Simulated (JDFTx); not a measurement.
# Geometry relaxation, with input and output: Ta

The run: geometry relaxation of Ta (I4/mmm, 1 atom in the cell). Method and program: Kohn-Sham DFT of a periodic cell, LDA, PseudoDojo-SR-LDA-0.4.1-standard, no spin polarisation (JDFTx 1.7.0 (patched build)).

The structure derives from an entry of the Crystallography Open Database. It belongs to a series of runs on one base structure; here: relaxed cell strained by 0.01 in Voigt component 1.

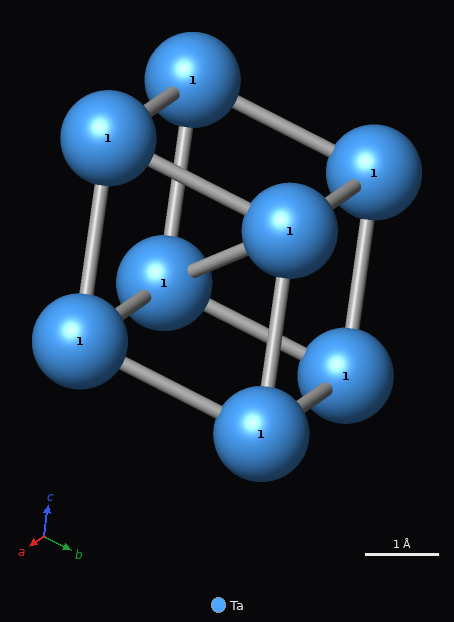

*The starting structure (ball-and-stick view of the cell of the calculation, seen slightly off an axis; atoms are numbered from 1 in the order of the input).*

Near neighbours in the crystal (not all of them lie inside the picture): Ta has 8 Ta at 2.82 Å.

### Results in brief

| quantity | value |
| --- | --- |
| outcome | converged |
| space group (tolerance 0.01 Å) | I4/mmm (139) |
| electrons treated | 13 |
| free energy | −1612.9469 eV |
| Fermi energy | 18.984 eV |
| gap on the k-point mesh | none (metallic) |
| pressure | −2.22 GPa |
| final volume | 17.26 Å³ |
| largest force (length of the vector) | under 0.001 eV/Å |
| hardware | 1 thread of Arm Neoverse V1, 24 GiB of memory available, shared host |
| wall time | 57 s |
| peak memory | 0.11 GiB |

### Notes

Spin–orbit coupling is left out, which matters for Ta.

### Input file
```
lattice \
   -3.0972761062     3.0972761062     3.0972761062 \
    3.0666100062    -3.0666100062     3.0666100062 \
    3.0666100062     3.0666100062    -3.0666100062
coords-type Lattice
ion Ta     0.0000000000     0.0000000000     0.0000000000 1

ion-species pseudo/Ta.upf
elec-cutoff 29
elec-ex-corr lda-PW
kpoint-folding 11 11 11
elec-smearing Fermi 0.0018374661
elec-n-bands 12
electronic-SCF nIterations 100 energyDiffThreshold 1e-10
electronic-minimize nIterations 30 energyDiffThreshold 1e-7
forces-output-coords Cartesian
ionic-minimize nIterations 20 energyDiffThreshold 1e-8 knormThreshold 2e-5

dump-name run.$VAR
dump End Ecomponents EigStats BandEigs Kpoints Forces Stress ElecDensity Dtot KEdensity
```

Command:
```bash
jdftx -c 1 -i Ta.in -o Ta.out
```

### What the program printed
```
*************** JDFTx 1.7.0 (patched build) ***************

Input parsed successfully to the following command list (including defaults):
[... the input with its defaults ...]

---------- Setting up symmetries ----------

Found 16 point-group symmetries of the bravais lattice
Found 16 space-group symmetries with basis
Applied RMS atom displacement 0 bohrs to make symmetries exact.

---------- Initializing the Grid ----------
R =
[     -3.09728      3.09728      3.09728  ]
[      3.06661     -3.06661      3.06661  ]
[      3.06661      3.06661     -3.06661  ]
unit cell volume = 116.508
G =
[ 2.84537e-17    1.02445    1.02445  ]
[    1.01431 -2.61264e-17    1.02445  ]
[    1.01431    1.02445 -2.61264e-17  ]
Minimum fftbox size, Smin = [  28  28  28  ]
Chosen fftbox size, S = [  28  28  28  ]

---------- Exchange Correlation functional ----------
Initalized Slater LDA exchange.
Initalized Perdew-Wang LDA correlation.

---------- Setting up pseudopotentials ----------
Width of ionic core gaussian charges (only for fluid interactions / plotting) set to 0

Reading pseudopotential file 'pseudo/Ta.upf':
  'Ta' pseudopotential, 'SLA  PW   NOGX NOGC' functional
  Generated using ONCVPSP code by D. R. Hamann
  13 valence electrons, 4 orbitals, 8 projectors, 1001 radial grid points, with lMax = 3
    5S    l: 0   occupation:  2.0   eigenvalue: -2.689826
    5P    l: 1   occupation:  6.0   eigenvalue: -1.453891
    5D    l: 2   occupation:  3.0   eigenvalue: -0.139008
    6S    l: 0   occupation:  2.0   eigenvalue: -0.206266
  Core radius for overlap checks: 2.22 bohrs.

Initialized 1 species with 1 total atoms.

Folded 1 k-points by 11x11x11 to 1331 k-points.

---------- Setting up k-points, bands, fillings ----------
Reduced to 126 k-points under symmetry.
Computing the number of bands and number of electrons
Calculating initial fillings.
nElectrons:  13.000000   nBands: 12   nStates: 126

----- Setting up reduced wavefunction bases (one per k-point) -----
average nbasis = 869.054 , ideal nbasis = 869.056

---------- Setting up ewald sum ----------
Optimum gaussian width for ewald sums = 1.921092 bohr.
Real space sum over 2197 unit cells with max indices [  6  6  6  ]
Reciprocal space sum over 2197 terms with max indices [  6  6  6  ]

---------- Allocating electronic variables ----------
Initializing wave functions:  linear combination of atomic orbitals
Note: number of bands (12) exceeds available atomic orbitals (10)
Ta pseudo-atom occupations:   s ( 2 2 )  p ( 6 )  d ( 3 )
	FillingsUpdate:  mu: +0.708714489  nElectrons: 13.000000
LCAOMinimize: Iter:   0  F: -59.2557488306170299  |grad|_K:  1.764e-04  alpha:  1.000e+00
	FillingsUpdate:  mu: +0.710079407  nElectrons: 13.000000
LCAOMinimize: Iter:   1  F: -59.2559738627369228  |grad|_K:  4.086e-06  alpha:  7.930e-01  linmin:  1.122e-02  cgtest: -1.397e-01
	FillingsUpdate:  mu: +0.710074353  nElectrons: 13.000000
LCAOMinimize: Iter:   2  F: -59.2559739989486118  |grad|_K:  6.375e-07  alpha:  9.264e-01  linmin: -2.382e-03  cgtest:  1.534e-01
	FillingsUpdate:  mu: +0.710069851  nElectrons: 13.000000
LCAOMinimize: Iter:   3  F: -59.2559740018680117  |grad|_K:  1.361e-08  alpha:  7.915e-01  linmin:  3.691e-03  cgtest: -1.687e-02
LCAOMinimize: Converged (|Delta F|<1.000000e-06 for 2 iters).

-------- Electronic minimization -----------
Will mix electronic density at each iteration.
	FillingsUpdate:  mu: +0.710069851  nElectrons: 13.000000
	FillingsUpdate:  mu: +0.702150438  nElectrons: 13.000000
SCF: Cycle:  0   F: -59.274051724328885   dF: -1.808e-02   |Residual|: 2.798e-02   |deigs|: 7.666e-02
	FillingsUpdate:  mu: +0.699458377  nElectrons: 13.000000
SCF: Cycle:  1   F: -59.274608151187891   dF: -5.564e-04   |Residual|: 1.209e-02   |deigs|: 6.570e-03
	FillingsUpdate:  mu: +0.697604205  nElectrons: 13.000000
SCF: Cycle:  2   F: -59.274706070886289   dF: -9.792e-05   |Residual|: 2.192e-03   |deigs|: 4.062e-03
	FillingsUpdate:  mu: +0.697727419  nElectrons: 13.000000
SCF: Cycle:  3   F: -59.274706455737473   dF: -3.849e-07   |Residual|: 5.391e-04   |deigs|: 4.650e-04
	FillingsUpdate:  mu: +0.697654869  nElectrons: 13.000000
SCF: Cycle:  4   F: -59.274706717323717   dF: -2.616e-07   |Residual|: 1.009e-04   |deigs|: 1.881e-04
	FillingsUpdate:  mu: +0.697639469  nElectrons: 13.000000
SCF: Cycle:  5   F: -59.274706726905968   dF: -9.582e-09   |Residual|: 8.244e-05   |deigs|: 6.460e-05
	FillingsUpdate:  mu: +0.697646432  nElectrons: 13.000000
SCF: Cycle:  6   F: -59.274706731263102   dF: -4.357e-09   |Residual|: 8.504e-06   |deigs|: 4.888e-05
	FillingsUpdate:  mu: +0.697646539  nElectrons: 13.000000
SCF: Cycle:  7   F: -59.274706731486603   dF: -2.235e-10   |Residual|: 6.534e-06   |deigs|: 4.954e-05
	FillingsUpdate:  mu: +0.697646536  nElectrons: 13.000000
SCF: Cycle:  8   F: -59.274706731535396   dF: -4.879e-11   |Residual|: 6.410e-06   |deigs|: 4.396e-05
	FillingsUpdate:  mu: +0.697648036  nElectrons: 13.000000
SCF: Cycle:  9   F: -59.274706731455183   dF: +8.021e-11   |Residual|: 1.218e-05   |deigs|: 2.218e-04
	FillingsUpdate:  mu: +0.697647213  nElectrons: 13.000000
SCF: Cycle: 10   F: -59.274706731538672   dF: -8.349e-11   |Residual|: 5.084e-06   |deigs|: 1.836e-04
	FillingsUpdate:  mu: +0.697647023  nElectrons: 13.000000
SCF: Cycle: 11   F: -59.274706731550140   dF: -1.147e-11   |Residual|: 2.966e-06   |deigs|: 6.121e-05
SCF: Converged (|Delta E|<1.000000e-10 for 2 iters).

Setting wave functions to eigenvectors of Hamiltonian

# Stress tensor in Cartesian coordinates [Eh/a0^3]:
[  0.000110882            0            0  ]
[            0  5.79431e-05            0  ]
[            0            0  5.79431e-05  ]

# Ionic positions in lattice coordinates:
ion Ta   0.000000000000000   0.000000000000000   0.000000000000000 1

# Forces in Cartesian coordinates:
force Ta   0.000000000000000   0.000000000000000   0.000000000000000 1

# Energy components:
   Eewald =      -49.9731677357294615
       EH =        7.0997495182446837
     Eloc =      -29.2837801006143046
      Enl =        4.4773989081386176
      Exc =      -14.7220394213648618
 Exc_core =        5.8896201471475482
       KE =       17.2377735188140946
-------------------------------------
     Etot =      -59.2744451653636588
       TS =        0.0002615661864798
-------------------------------------
        F =      -59.2747067315501397

IonicMinimize: Iter:   0  F: -59.274706731550140  |grad|_K:  0.000e+00
IonicMinimize: Converged (|grad|_K<2.000000e-05).

#--- Lowdin population analysis ---
# oxidation-state Ta +0.065

Dumping 'run.eigStats' ...
	eMin: -1.765198 at state 0 ( [ +0.000000 +0.000000 +0.000000 ] spin 0 )
	HOMO: +0.697432 at state 67 ( [ +0.090909 -0.454545 -0.454545 ] spin 0 )
	mu  : +0.697647
	LUMO: +0.698675 at state 89 ( [ +0.181818 +0.363636 -0.363636 ] spin 0 )
	eMax: +1.411418 at state 104 ( [ +0.181818 -0.272727 -0.181818 ] spin 0 )
	HOMO-LUMO gap: +0.001244
	Optical gap  : +0.011809 at state 2 ( [ +0.000000 +0.000000 +0.181818 ] spin 0 )
Done!
```
